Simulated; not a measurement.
Input

```
crystal:
  lattice:
    - [2.9253180496, 0.0, 0.0]
    - [-1.4626590248, 2.5333997451, 0.0]
    - [0.0, 0.0, 3.9126141014]
  atoms:
    - { symbol: W, position: [0.6666666667, 0.3333333333, 0.5] }
    - { symbol: "N", position: [0.0, 0.0, 0.818245789] }
    - { symbol: "N", position: [0.0, 0.0, 0.181754211] }
kpoints:
  mp_grid: { grid: [12, 12, 6] }
hamiltonian:
  xc: pbesol
scf:
  occupations: { method: fermi_dirac, width: 0.02 }
relax:
  f_tol: 0.005
  cell: {}
output:
  write_density: true
  write_potential: true
  elf: true
  volumetric_format: npy
```

Launched as:

```sh
dft run input.yaml --threads 2 --pin off --max-ram 2211MiB --backend cpu --events-out ev --progress --plain --runs-dir out
```

Below, planes, directions and counts refer to the conventional cell (a = 2.90 Å, b = 2.90 Å, c = 3.89 Å, α = 90.00°, β = 90.00°, γ = 120.00°).

The fields are those of the relaxed geometry.

Space group P-6m2; a cell that goes back to a database of computed crystals (as listed there, or changed since), not necessarily the ambient phase; started from the database structure prototype, which need not be the ambient phase.

Computed with DFT, PBEsol, plane waves, PAW.

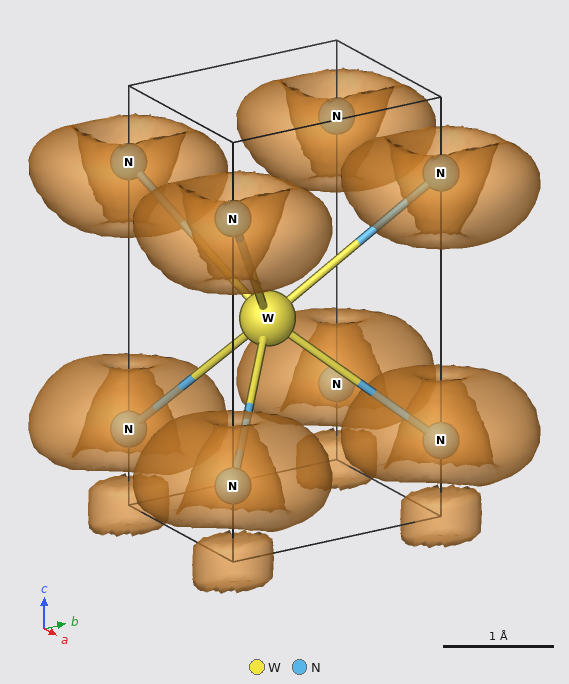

WN2. Isosurface of the electron localisation function at 0.7 (orange), seen slightly off an axis. Only the valence region is drawn (cores and ρ < 0.01 e/Å³ removed). Sticks mark near contacts.

Identify the bonds, lone pairs and shells in this picture.

At this value the surface marks out one region between bonded N–N atoms (shared pairs) and two regions wrapped around N (the valence shell of each), counted in one cell of 3 atoms. Regions shared between cells count once.

Values along some short contacts:
N–N (1.41 Å): the ELF peaks at about 0.85 between the atoms (localised, covalent bonding). W–N (2.08 Å): the ELF peaks at about 0.85 in the valence shell of N, 0.7 Å from its nucleus, and is about 0.25 at the midpoint.

Timing: the PBEsol relaxation behind this (3 atoms in its input) needed 7.5 s on 2 threads of Intel Xeon 6975P-C (Granite Rapids). The host was shared, and the program was a development build.
